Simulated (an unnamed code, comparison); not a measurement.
System: CsAuBr₃ (tetragonal distorted perovskite), space group I4/mmm (No. 139).

Method: density functional and related methods for the ideal system with static nuclei, beside a published experiment (unnamed code).

| setting | value |
| --- | --- |
| measurement temperature | 298 K |
| method | LDA |
| wave cutoff | 420 eV |
| k mesh | 8x8x8 |

The measurement: single-crystal X-ray diffraction; bulk crystal.

Describe the result: the comparison of calculated and measured values of the bond length. The cases: Au(a)-Br(e) no.4; Au(b)-Br(h) no.3; Au(b)-Br(e) no.1.

The mean deviation, computed less measured, is −0.157 Å and the mean absolute deviation 0.171 Å. The values, computed (measured): Au(a)-Br(e) no.4 3.032 (3.279); Au(b)-Br(h) no.3 2.814 (3.059); Au(b)-Br(e) no.1 2.433 (2.412).

```csv
value,computed bond length (Å),measured
Au(a)-Br(e) no.4,3.032,3.279
Au(b)-Br(h) no.3,2.814,3.059
Au(b)-Br(e) no.1,2.433,2.412
```

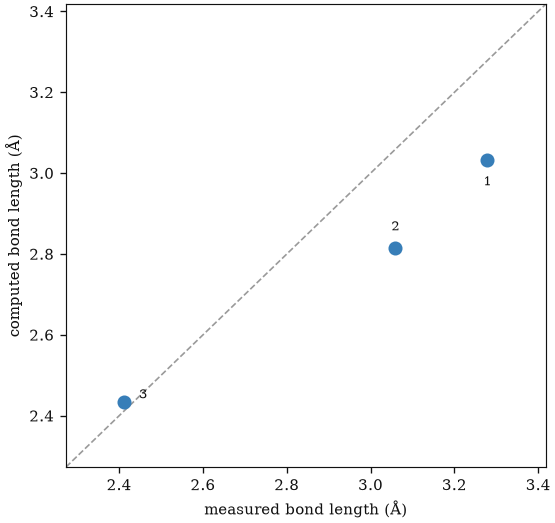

The dashed line marks perfect agreement. Points: 1 = Au(a)-Br(e) no.4; 2 = Au(b)-Br(h) no.3; 3 = Au(b)-Br(e) no.1.

Notes kept with the whole set of runs made for this paper; some concern runs or levels that aren't shown here:
- Cells, moduli and phonons were computed without spin-orbit coupling.
- A check of the database entry that serves as start cell says: differs from other determinations; not checked by hand. It is no reference to that extent; relaxed levels don't depend on it.
- Plain PBE (with or without D3, U or spin-orbit coupling) is not among the levels shown.
- r2SCAN is not among the levels shown.

Time and hardware: 6 of the runs behind this (unnamed code; inputs of 10 atoms) needed 11 s to 3.5 min of wall time each (median 1.9 min), on 4 threads of Intel Xeon at 2.5 GHz (Skylake/Cascade Lake). For example: LDA single point, 11 s; LDA cell relaxation (2 runs), 2 to 3.5 min each. Launch command: `dft run input.yaml --threads 4 --pin off --max-ram 10240MiB --backend cpu --events-out ev --progress --plain --runs-dir out`. Each time covers all that its run computed. The hosts were shared with other jobs. The unnamed code was a development build.
